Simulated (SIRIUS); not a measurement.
# Sb (P-1) in SIRIUS: reference runs

Reference runs on Sb: the cell as given.

Program: SIRIUS 7.10.0. These are calculated values, not measurements. Logs are shortened: lines on timing, memory, paths and dates and some standing lists are left out, and cuts for length are marked. The log counts tension as positive stress, the text compression.

**1. The cell of the first run**

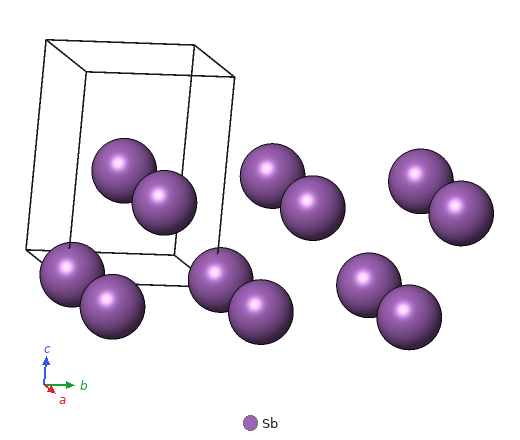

The structure, seen slightly off an axis (antimony purple).

This isn't the form of Sb at room conditions, which is rhombohedral.

**2. Single point, PBE (all atoms moved at random, sigma 0.15 Å a component)**

sirius.json

```json
{
  "control": {
    "processing_unit": "cpu",
    "verbosity": 2,
    "num_bands_to_print": 23,
    "print_forces": true,
    "print_stress": true
  },
  "parameters": {
    "electronic_structure_method": "pseudopotential",
    "xc_functionals": ["XC_GGA_X_PBE", "XC_GGA_C_PBE"],
    "gk_cutoff": 9.0,
    "pw_cutoff": 18.0,
    "ngridk": [10, 9, 5],
    "shiftk": [0, 0, 0],
    "smearing": "fermi_dirac",
    "smearing_width": 0.0018374661,
    "num_bands": 23,
    "num_mag_dims": 0,
    "num_dft_iter": 100,
    "energy_tol": 1e-08,
    "density_tol": 1e-06
  },
  "iterative_solver": {
    "type": "davidson",
    "min_tolerance": 1e-09,
    "tolerance_scale": [0.1, 0.25]
  },
  "mixer": {
    "type": "anderson",
    "beta": 0.7,
    "max_history": 8
  },
  "settings": {
    "tol_ne": 1e-10,
    "pseudo_grid_cutoff": 6.5
  },
  "unit_cell": {
    "lattice_vectors": [
      [0.0, -5.958458348234, 0.0],
      [2.979229164668, -2.979229164668, -5.124820899548],
      [8.937687512902, -2.979229164668, 5.124820899548]
    ],
    "atom_coordinate_units": "lattice",
    "atom_types": ["Sb"],
    "atom_files": {
      "Sb": "Sb.json"
    },
    "atoms": {
      "Sb": [
        [0.54183758, 0.4515443, 0.47065414],
        [0.95816242, 0.0484557, 0.02934586]
      ]
    }
  }
}
```

Potentials or basis: PseudoDojo 0.4.1 PBE standard (scalar relativistic).

Run with:

```
$ upf_to_json Sb.upf
$ OMP_NUM_THREADS=1 sirius.scf --input=sirius.json --output=out.json --task=0
```

Log:

```text
[info] SIRIUS version : 7.10.0
[info] number of MPI ranks           : 1
[info] MPI grid                      : 1 1
[info] maximum number of OMP threads : 1
[fft] FFT context for density and potential
[fft] =====================================
[fft]   comm size                             : 1
[fft]   plane wave cutoff                     : 18
[fft]   grid size                             : 40 45 64   total : 115200
[fft]   grid limits                           : -19 20   -22 22   -31 32
[fft]   number of G-vectors within the cutoff : 17877
[fft]   local number of G-vectors             : 17877
[fft]   number of G-shells                    : 9334
[fft] FFT context for coarse grid
[fft] =====================================
[fft]   comm size                             : 1
[fft]   plane wave cutoff                     : 18
[fft]   grid size                             : 40 45 64   total : 115200
[fft]   grid limits                           : -19 20   -22 22   -31 32
[fft]   number of G-vectors within the cutoff : 17877
[fft]   local number of G-vectors             : 17877
[fft]   number of G-shells                    : 9334
[unit cell] lattice vectors
[unit cell]   a1 :       0.0000000000     -5.9584583482      0.0000000000
[unit cell]   a2 :       2.9792291647     -2.9792291647     -5.1248208995
[unit cell]   a3 :       8.9376875129     -2.9792291647      5.1248208995
[unit cell] reciprocal lattice vectors
[unit cell]   b1 :      -0.5272492422     -1.0544984860      0.3065075551
[unit cell]   b2 :       0.5272492438      0.0000000000     -0.9195226673
[unit cell]   b3 :       0.5272492438      0.0000000000      0.3065075551
[unit cell] unit cell volume :       363.89534748 [a.u.^3]
[unit cell] 1/sqrt(omega)    :         0.05242178
[unit cell] MT volume        :         0.00000000 ( 0.00%)
[unit cell] IT volume        :       363.89534748 (100.00%)
[unit cell] number of atom types : 1
[unit cell] type id : 0 symbol : Sb mt_radius :  14.330000 num_atoms : 2
[unit cell] total number of atoms : 2
[unit cell] number of symmetry classes : 1
[unit cell] number of PAW atoms : 0
[unit cell] atom id  type id  class id             position                      vector_field
[unit cell] ------------------------------------------------------------------------------------------
[unit cell]      0        0        0      0.54184   0.45154   0.47065      0.00000   0.00000   0.00000
[unit cell]      1        0        0      0.95816   0.04846   0.02935      0.00000   0.00000   0.00000
[unit cell] atom id         position (Cartesian, a.u.)
[unit cell] ---------------------------------------------
[unit cell]      0       5.551814   -5.975957    0.097935
[unit cell]      1       0.406645   -5.940960   -0.097935
[unit cell] class id : 0 atom id : 0 1
[unit cell] minimum bond length:     5.149015
[unit cell] total number of pseudo wave-functions: 18
[sym] space group number   : 2
[sym] international symbol : P-1
[... 288 lines left out ...]
[find] SCF correction                 :      -0.00000074
[find] Total energy                   :    -181.88043958 (Ha),    -363.76087916 (Ry)
[find] Free energy (E-TS)             :    -181.88080986 (Ha),    -363.76161973 (Ry)
[find] band gap (eV)                  :       0.00000000
[find] Efermi                         :       0.44431947
[find] iteration : 10, RMS : 2.923605884276e-08, energy difference : -4.834191713599e-09
[find] Hartree energy of density residual : 8.561690243175e-14
[find] bands are converged : false
[find] iterative solver converged : true
[find] converged after 11 SCF iterations!
[find] Charges and magnetic moments
[find] --------------------------------------------------------------------------------
[find] total charge          : 30.000000
[find] Energy
[find] --------------------------------------------------------------------------------
[find] valence_eval_sum               :     -10.13815196
[find] <rho|V^{XC}>                   :     -27.80502097
[find] <rho|E^{XC}>                   :     -45.51831088
[find] <mag|B^{XC}>                   :       0.00000000
[find] <rho|V^{H}>                    :      82.12548401
[find] one-electron contribution      :     -64.45861500 (Ha),    -128.91723001 (Ry)
[find] hartree contribution           :      41.06274201
[find] xc contribution                :     -45.51831088
[find] ewald contribution             :    -112.96625496
[find] PAW contribution               :       0.00000000
[find] smearing (-TS)                 :      -0.00037028
[find] SCF correction                 :      -0.00000074
[find] Total energy                   :    -181.88043958 (Ha),    -363.76087916 (Ry)
[find] Free energy (E-TS)             :    -181.88080986 (Ha),    -363.76161973 (Ry)
[find] band gap (eV)                  :       0.00000000
[find] Efermi                         :       0.44431947
[ground_state] === stress tensor components [kbar] ===
[ground_state] === stress_kin ===
[ground_state] -57438.717978   -3.588751  -12.558523
[ground_state]    -3.588751-57454.615965    4.699616
[ground_state]   -12.558523    4.699616-57454.582694
[ground_state] === stress_har ===
[ground_state] -11393.559069   23.716610  937.286382
[ground_state]    23.716610-12084.726225   -5.837813
[ground_state]   937.286382   -5.837813-9721.024057
[ground_state] === stress_ewald ===
[ground_state] 29112.132415   45.117461 1151.577220
[ground_state]    45.11746129202.762541  -10.736914
[ground_state]  1151.577220  -10.73691433018.548974
[ground_state] === stress_vloc ===
[ground_state]  7265.786831  -68.025314-2076.806874
[ground_state]   -68.025314 7885.218029   15.365693
[ground_state] -2076.806874   15.365693 1649.300192
[ground_state] === stress_xc ===
[ground_state] -13919.819098    0.051328   -0.148549
[ground_state]     0.051328-13917.257728    0.016362
[ground_state]    -0.148549    0.016362-13912.047430
[ground_state] === stress_core ===
[ground_state] 21569.012460    0.020619    0.049271
[ground_state]     0.02061921568.867555   -0.026284
[ground_state]     0.049271   -0.02628421568.137470
[ground_state] === stress_nonloc ===
[ground_state] 24678.275437    0.217957   -9.922686
[ground_state]     0.21795724757.273408    1.166687
[ground_state]    -9.922686    1.16668724819.818882
[ground_state] === stress_us_nl ===
[ground_state] 24678.275437    0.217957   -9.922686
[ground_state]     0.21795724757.273408    1.166687
[ground_state]    -9.922686    1.16668724819.818882
[ground_state] === stress_total ===
[ground_state]  -126.889002   -2.490090  -10.523759
[ground_state]    -2.490090  -42.478385    4.647347
[ground_state]   -10.523759    4.647347  -31.848663
[ground_state] ==== total Forces in Ha/bohr =====
[ground_state] atom:    0, force:       0.0259923     -0.0003363      0.0034727
[ground_state] atom:    1, force:      -0.0259923      0.0003363     -0.0034727
[ground_state] ==== ultrasoft contribution from Qij =====
[ground_state] atom:    0, force:       0.0000000      0.0000000      0.0000000
[ground_state] atom:    1, force:       0.0000000      0.0000000      0.0000000
[ground_state] ==== non-local contribution from Beta-projector =====
[ground_state] atom:    0, force:      -0.1317998     -0.0008617     -0.0249615
[ground_state] atom:    1, force:       0.1317998      0.0008617      0.0249615
[ground_state] ==== contribution from local potential =====
[ground_state] atom:    0, force:      -4.1263820      0.0055686     -1.6639014
[ground_state] atom:    1, force:       4.1263820     -0.0055686      1.6639014
[ground_state] ==== contribution from core density =====
[ground_state] atom:    0, force:       0.0009507     -0.0000012      0.0002635
[ground_state] atom:    1, force:      -0.0009507      0.0000012     -0.0002635
[ground_state] ==== Ewald forces from ions =====
[ground_state] atom:    0, force:       4.2832235     -0.0050414      1.6920723
[ground_state] atom:    1, force:      -4.2832235      0.0050414     -1.6920723
[~DFT_ground_state] local op. applied: 149939
[~DFT_ground_state] evp. work count: 27535
[~DFT_ground_state] number of iterative solver steps: 17293
```

Wall time 9.6 min (1 thread of Arm Neoverse V1, shared host); peak memory 1.7 GiB.

Results:

```
Free energy            : -4949.2290 eV
Pressure               : 6.7 GPa
Largest force          : 1.349 eV/Å
Band gap on the k mesh : none (metal or under the smearing width)
```

Forces on the atoms (eV/Å):
```
Sb   1.337 -0.017  0.179
Sb  -1.337  0.017 -0.179
```

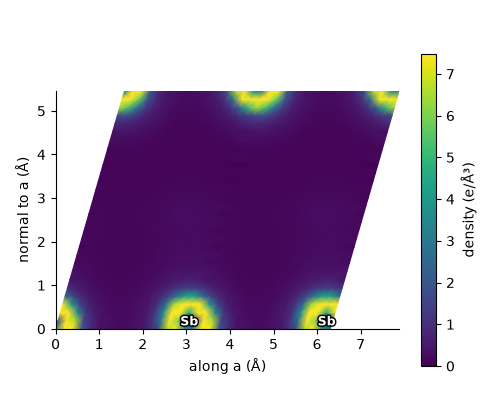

Electron density as the program wrote it (valence pseudo-density with augmentation) in the ac plane at y = 0.048 (fractional), which holds Sb.

Caveat: forces of over 1 eV/Å show positions far from the minimum, so gaps and moduli don't describe the material at rest. Spin-orbit coupling is left out, which matters for the levels of Sb.
